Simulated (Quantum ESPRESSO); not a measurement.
# Gd: 7 runs along one coordinate

System: Gd (Fm-3m, 1 atom in the cell).
Method: Kohn-Sham DFT of a periodic cell, PBE, SSSP 1.3 efficiency PBE, spin-polarised (Quantum ESPRESSO 7.5).

The 7 runs differ only in the geometry, by an even scaling of the cell at fixed fractional positions. The structure derives from a Materials Project entry.

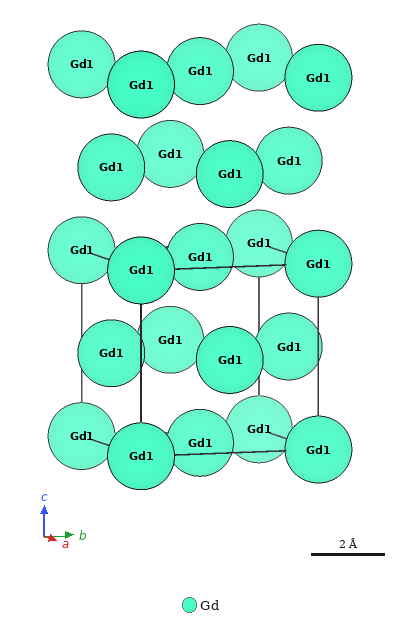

Figure 1. The structure of run 4 (spheres-only view of the cell 4 times as large as that of the calculation, set on its symmetry axes, repeated 1 × 1 × 2, seen slightly off an axis; atoms are numbered from 1 in the order of the input).

**Input of run 4**
```
&CONTROL
  calculation = 'scf'
  prefix = 'pwscf'
  outdir = './tmp'
  pseudo_dir = './pseudo'
  tprnfor = .true.
  tstress = .true.
  disk_io = 'nowf'
/
&SYSTEM
  ibrav = 0
  nat = 1
  ntyp = 1
  ecutwfc = 55
  ecutrho = 440
  nbnd = 18
  occupations = 'smearing'
  smearing = 'fd'
  degauss = 0.00367493
  nspin = 2
  starting_magnetization(1) = 0.3889
/
&ELECTRONS
  conv_thr = 2d-10
  electron_maxstep = 120
  mixing_beta = 0.3
/
ATOMIC_SPECIES
Gd   157.2500 Gd.paw.z_18.atompaw.wentzcovitch.v1.2.upf
CELL_PARAMETERS angstrom
   0.0000000000    2.5858190855    2.5858190855
   2.5858190855    0.0000000000    2.5858190855
   2.5858190855    2.5858190855    0.0000000000
ATOMIC_POSITIONS crystal
Gd     0.0000000000    0.0000000000    0.0000000000
K_POINTS automatic
9 9 9 0 0 0
```

Command:
```bash
OMP_NUM_THREADS=1 pw.x -in pw.in > pw.out
```

Lattice vectors (Å) and fractional positions of run 4:
```
   0.000000    2.585819    2.585819
   2.585819    0.000000    2.585819
   2.585819    2.585819    0.000000
Gd  0.000000  0.000000  0.000000
```

Run 5 differs from it as follows:
```diff
-   0.0000000000    2.5858190855    2.5858190855
-   2.5858190855    0.0000000000    2.5858190855
-   2.5858190855    2.5858190855    0.0000000000
+   0.0000000000    2.6029442143    2.6029442143
+   2.6029442143    0.0000000000    2.6029442143
+   2.6029442143    2.6029442143    0.0000000000
```

**Results, with one run withheld**

```tsv
run	volume per atom (Å³)	free energy per atom, from the lowest run given (meV)	pressure (GPa)
1	32.505	0.56	0.45
2	33.197	0.00	−0.34
3	33.888	2.22	−0.83
4	34.580	6.91	−1.39
5	35.272	?	?
6	35.963	22.78	−2.36
7	36.655	33.37	−2.64
```

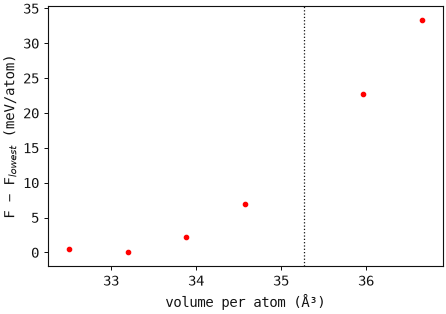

Figure 2. Free energy per atom of the runs given; the dotted line marks run 5.

Fit the runs given and predict run 5.

A cubic polynomial in V^(−2/3) (the Birch–Murnaghan form), fitted to the 6 runs given, misses them by at most 0.03 meV per atom. With x = V^(−2/3) − 0.09452 Å⁻², it reads F = 5.5804 − 4208.2 x + 7.6381e+05 x² + 3.1316e+06 x³ (meV per atom). At run 5 it gives 13.87 meV per atom, and the run itself gives 13.86. The slope of the fit gives a pressure −dF/dV of −1.84 GPa there, and the run prints −1.89 GPa. The two needn't agree exactly: the fit is approximate, and the printed stress carries an error of its own. The fit has its minimum at 32.984 Å³ per atom, where V d²F/dV² gives 32.2 GPa: the bulk modulus at this level, since symmetry fixes the shape and the positions.

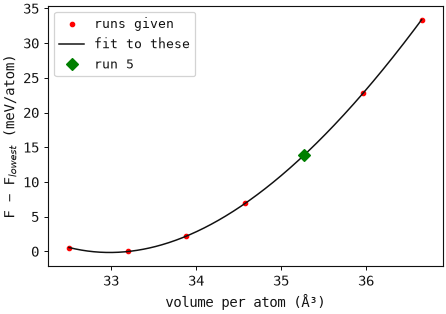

Figure 3. The fit and the withheld run.

**Some lines of the output (run 5)**
```
[...]
     total energy              =    -683.99558746 Ry
     total energy              =    -683.99561176 Ry
     total energy              =    -683.99561378 Ry
     total energy              =    -683.99561575 Ry
     total energy              =    -683.99561563 Ry
     total energy              =    -683.99561614 Ry
     total energy              =    -683.99561610 Ry
     total energy              =    -683.99561631 Ry
     total energy              =    -683.99561629 Ry
     the Fermi energy is    11.4448 ev
!    total energy              =    -683.99561631 Ry
     The total energy is F=E-TS. E is the sum of the following terms:
     Computing stress (Cartesian axis) and pressure
          total   stress  (Ry/bohr**3)                   (kbar)     P=      -18.93
```

Time and hardware: 7 timed runs behind this (PBE single point) took 76 s to 2.5 min of wall time each (median 2.2 min), on one thread of Arm Neoverse V2. The hosts were shared with other jobs.
